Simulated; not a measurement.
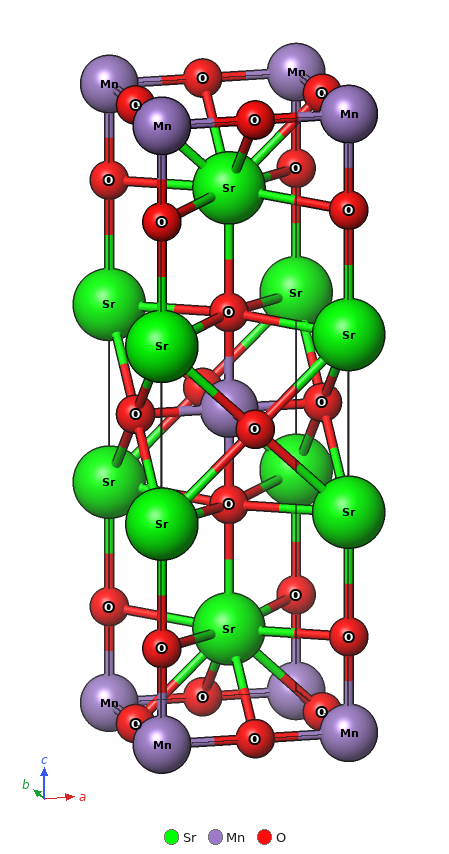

Crystal structure, ball-and-stick style, seen slightly off an axis. One conventional unit cell is outlined, and atoms on its boundary appear in each equivalent place.

Lattice: a = 3.83 Å, b = 3.83 Å, c = 12.53 Å, α = 90.00°, β = 90.00°, γ = 90.00°.

Work out the formula from the picture.

Sr$_{2}$MnO$_{4}$. The cell holds 4 Sr, 2 Mn, 8 O, counting shared atoms by their share.

Name the structure type.

K₂NiF₄ type.

What extended units do the bonds make?

With all bonds counted the structure is a three-dimensional framework. Leaving out the bonds to Sr, what remains is MnO4 layers parallel to (001).

The cell started as a structure as deposited in the Crystallography Open Database. A relaxation with DFT PBE, scalar-relativistic, plane waves, PAW gave the geometry drawn.

Run time: a run of the PBE cell relaxation behind this (7 atoms in its input) needed 11 min of wall time on 2 threads of Arm Neoverse V2, with a peak memory of 1.3 GiB. The host was shared with other jobs. The program was a development build.
